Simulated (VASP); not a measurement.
System: zincblende ZnSe, space group F-43m, 2 atoms in the primitive cell.

```
Zn Se
1.0
     0.00000    2.82066    2.82066
     2.82066    0.00000    2.82066
     2.82066    2.82066    0.00000
Zn Se
1 1
Direct
  0.00000 0.00000 0.00000
  0.25000 0.25000 0.25000
```

Computed with VASP: LDA, VASP PAW LDA potentials, release 64 (Zn, Se), no spin polarisation, no spin-orbit coupling, 8×8×8 k mesh, 520 eV cutoff, Gaussian smearing of 0.03 eV.

What will the density of states look like?

There is a gap; over the k points computed it is 1.13 eV (direct to within 0.02 eV). Within the window shown, the tallest peak of the filled states lies 6.5 eV under the valence-band top, at about 14 states per eV and cell.

Spin-orbit coupling is left out, which matters for Se. LDA, GGA and most meta-GGA functionals understate gaps. The cell was relaxed beforehand with PBEsol.

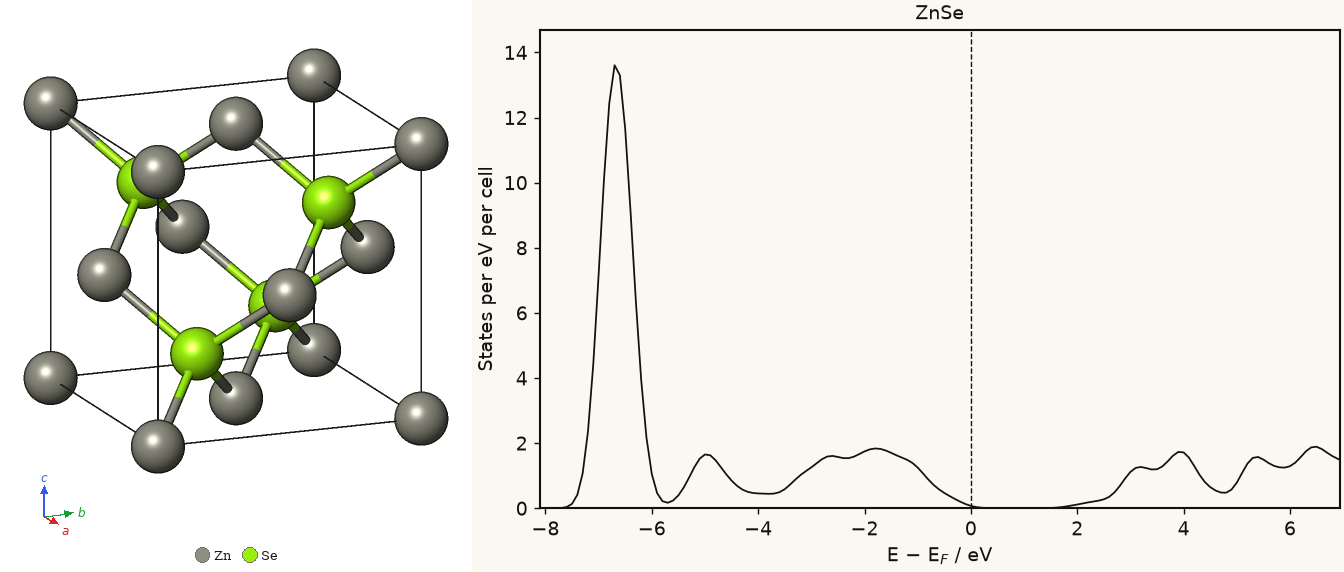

Density of states, beside the structure. Energies are counted from the Fermi level. The DOS curve is built from the levels of the k mesh with Gaussians 0.55 eV wide, which also blur the band edges; ripples of that width can come from the mesh.

Timing: the LDA band structure behind this (2 atoms in its input) took 30 s on one MPI rank of Intel Xeon 6975P-C (Granite Rapids). Launch command: `mpirun -np 1 vasp_std > vasp.out`. The host was shared with other jobs, which can slow a run.
